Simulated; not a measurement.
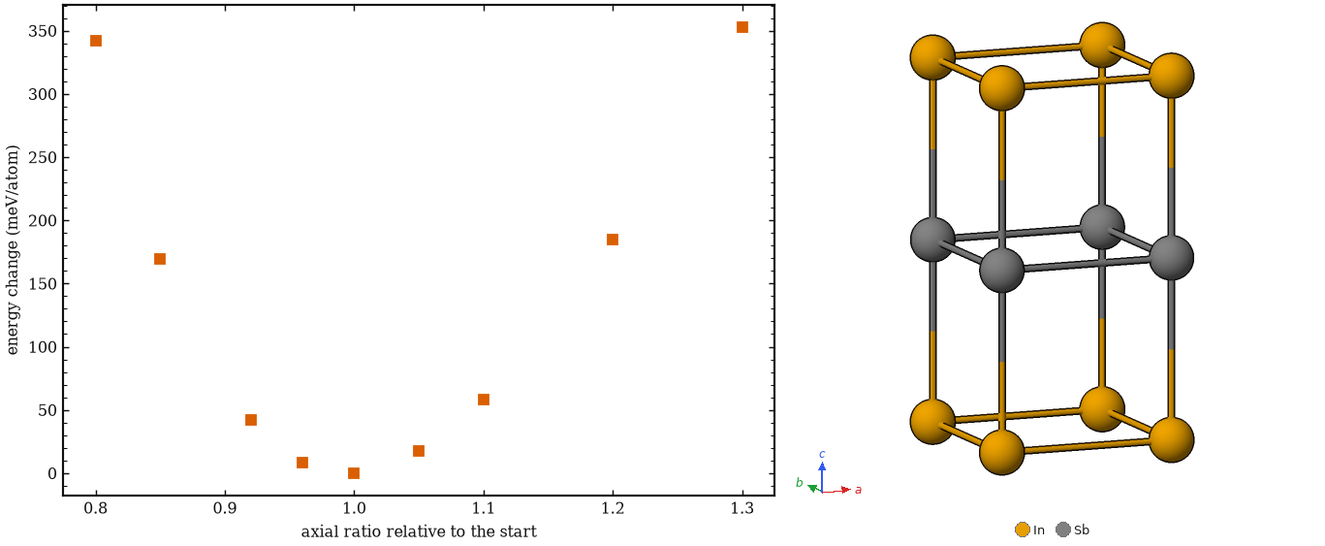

The picture above shows the energy change against relative axial ratio for InSb, space group P4/mmm (No. 123). The cell is drawn beside the plot.

Starting cell:
```
CELL_PARAMETERS angstrom
3.05837 0.00000 0.00000
0.00000 3.05837 0.00000
0.00000 0.00000 6.18339
ATOMIC_POSITIONS crystal
In 0.00000 0.00000 0.00000
Sb 0.00000 0.00000 0.50000
```

Computed with an electronic-structure code: deformation of a crystal at fixed volume, lengths along the axis scaled against those across it, fractional coordinates fixed, by plane-wave density functional theory with PAW datasets, free energies less that of the undisturbed cell; scalar-relativistic. Level: r2SCAN, no spin polarisation.

```json
{"setting": "wave cutoff", "value": "500 eV"}
{"setting": "k mesh", "value": "22×22×12"}
{"setting": "occupations", "value": "Gaussian"}
{"setting": "smearing width", "value": "0.15 eV"}
{"setting": "k shift", "value": "(0, 0, 0) (mesh steps)"}
{"setting": "start", "value": "relaxed"}
{"setting": "path", "value": "tetragonal"}
{"setting": "axis direction", "value": "(0, 0, 1) (Cartesian unit vector)"}
```

**At which relative axial ratio is the energy change least?**

The lowest computed point is at relative axial ratio 1.00 (0 meV/atom).

Keep in mind: the atomic fractions, and in a volume scan the shape, are frozen while scaling, which makes layered, chain and framework solids too stiff.

The computed values:

```tsv
axial ratio relative to the start	energy change (meV/atom)
0.80	342
0.85	169
0.92	42
0.96	8
1.00	0
1.05	18
1.10	58
1.20	185
1.30	353
```

Cost: 9 of the runs behind this (r2SCAN single point; inputs of 2 atoms) needed 30 to 42 s of wall time each (median 34 s), on one thread of Intel Xeon 6975P-C (Granite Rapids). Launch command: `dft run input.yaml --threads 1 --pin off --max-ram 2560MiB --backend cpu --events-out ev --progress --plain --runs-dir out`. The hosts were shared, and the program was a development build.
